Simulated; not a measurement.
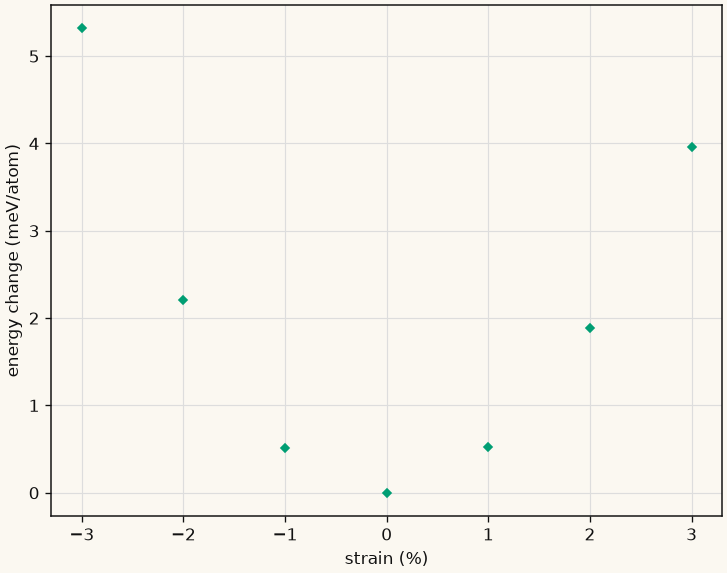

Plotted: energy change against strain.

Method: energy, stress and cell of a relaxed crystal along a series of strains, atoms and what the cell freedom names relaxed within the symmetry; stress is positive in compression; plane waves with PAW datasets, Γ-centred k mesh; energies extrapolated to zero smearing. Level: PBE with D3(BJ), no spin polarisation.

Question: For which of these solids was it computed?
A. WS₂, P6_3/mmc (No. 194), 17.4 Å³/atom, strain kind biaxial ab
B. PbO, P4/nmm (No. 129), 20.3 Å³/atom, strain kind uniaxial a
C. Te₂W, P6_3/mmc (No. 194), 24.3 Å³/atom, strain kind uniaxial c

Answer: C, Te₂W: energy change from 0.00 meV/atom to 5.32 meV/atom. The others give: WS₂, energy change from 0.00 meV/atom to 31.49 meV/atom; PbO, energy change from 0.00 meV/atom to 0.13 meV/atom.

For Te₂W, limits of the calculation: a crossing between the sampled k points may be missed.

For WS₂, limits of the calculation: a crossing between the sampled k points may be missed.

Time and hardware: 21 timed runs behind this (inputs of 4 to 6 atoms) took 3 s to 1.7 min of wall time each (median 56 s), on one thread of Intel Xeon 6975P-C (Granite Rapids). The hosts were shared with other jobs. The program was a development build.
